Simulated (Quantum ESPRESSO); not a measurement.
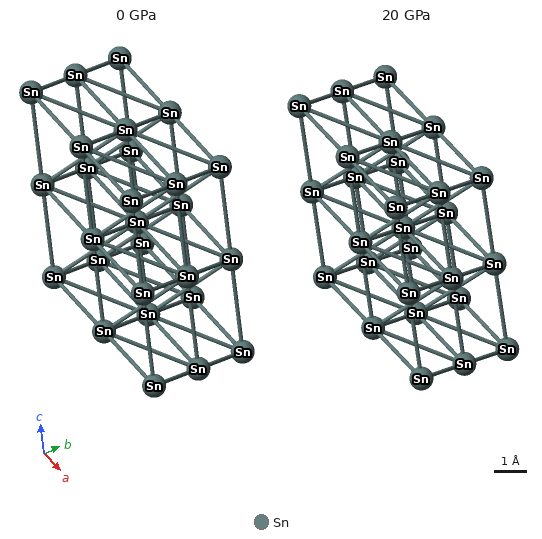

Crystalline Sn (set up in I4/mmm), relaxed (cell and atoms) at several target pressures. The picture shows the first and the last member. A ball-and-stick model of the cell of the calculation, repeated 2 × 2 × 2 with one cell outlined, seen slightly off an axis.

Computed with Quantum ESPRESSO 7.5: PBEsol, GBRV 1.5 PBEsol. (plane-wave cutoff 1061 eV; k-point mesh 10 × 10 × 10; occupations fermi-dirac; smearing width 0.05 eV; no spin polarisation)

| pressure (GPa) | volume (Å³/atom) | a (Å) |
| --- | --- | --- |
| 0 | 26.039 | 3.257 |
| 2 | ? | ? |
| 5 | 24.215 | 3.175 |
| 10 | 22.928 | 3.116 |
| 20 | 21.106 | 3.026 |

Question: One row is withheld. What does the calculation give there?

Answer: Murnaghan's form V = V₀(1 + B′P/B₀)^(−1/B′), with V₀ = 26.039 Å³ from the row at zero pressure, fits the other rows with B₀ = 59.1 GPa and B′ = 4.24 (largest miss 0.008 Å³). At 2 GPa it gives 26.039 × (1 + 4.24 × 2/59.1)^(−1/4.24) = 25.228 Å³ per atom. The calculation gives 25.244 Å³/atom (a = 3.223 Å). The estimate is 0.016 Å³/atom too low. From the first member to the last: Sn–Sn 3.257 → 3.026 Å, Sn–Sn 3.305 → 3.193 Å.

The whole series:

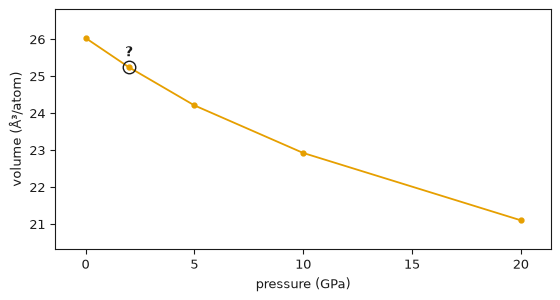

Whether another phase lies lower wasn't checked.

Time and hardware: 5 timed runs behind this (PBEsol cell relaxation) took 3.2 to 6.1 min of wall time each (median 3.5 min), on 2 MPI ranks of Arm Neoverse V1. Launch command: `OMP_NUM_THREADS=1 mpirun -n 2 pw.x -nk 2 -in pw.in > pw.out`. The hosts were shared with other jobs.
